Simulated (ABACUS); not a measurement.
System: rocksalt BaO, space group Fm-3m, 2 atoms in the primitive cell.

```
Ba O
1.0
     0.00000    2.75000    2.75000
     2.75000    0.00000    2.75000
     2.75000    2.75000    0.00000
Ba O
1 1
Direct
  0.00000 0.00000 0.00000
  0.50000 0.50000 0.50000
```

ABACUS 3.10.1; B86bPBE, PseudoDojo NC SR 0.4.1 PBE standard, no spin polarisation, no spin-orbit coupling, 1143 eV cutoff, Fermi-Dirac smearing of 0.05 eV.

Predict the main features of the band structure. The path is Γ–X–W–K–Γ–L–U–W–L–K|U–X.

A semiconductor. The gap along this path is 1.96 eV and direct: both edges lie at X. The top valence level at X is a single band, not degenerate (spin aside). The top valence band spans 1.6 eV and the lowest conduction band 3.1 eV. The direct gaps are 3.57 eV at K, 4.84 eV at W and 4.13 eV at Γ.

This release of the barium file is off. The density is read from an earlier self-consistent run, whose mesh may be coarse. The potentials were made for another functional. Spin-orbit coupling is left out, which matters for Ba. LDA, GGA and most meta-GGA functionals understate gaps.

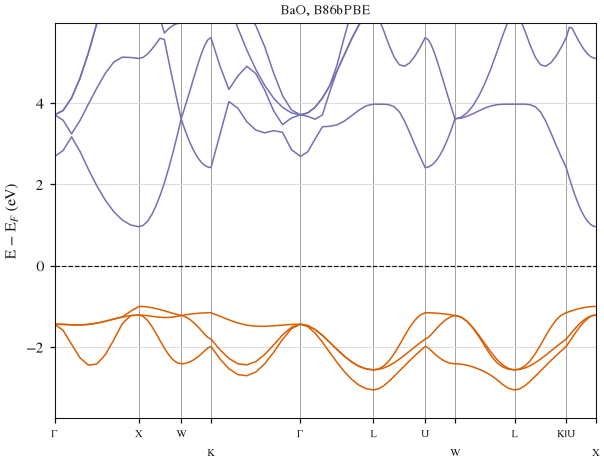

Band structure. Energies are counted from the Fermi level.

Timing: the ABACUS run behind this (2 atoms in its input, one SCF iteration) took 10 s on 4 MPI ranks of Intel Xeon Platinum 8488C (Sapphire Rapids). Command: `OMP_NUM_THREADS=1 mpirun -np 4 abacus > log`. The host was shared with other jobs.
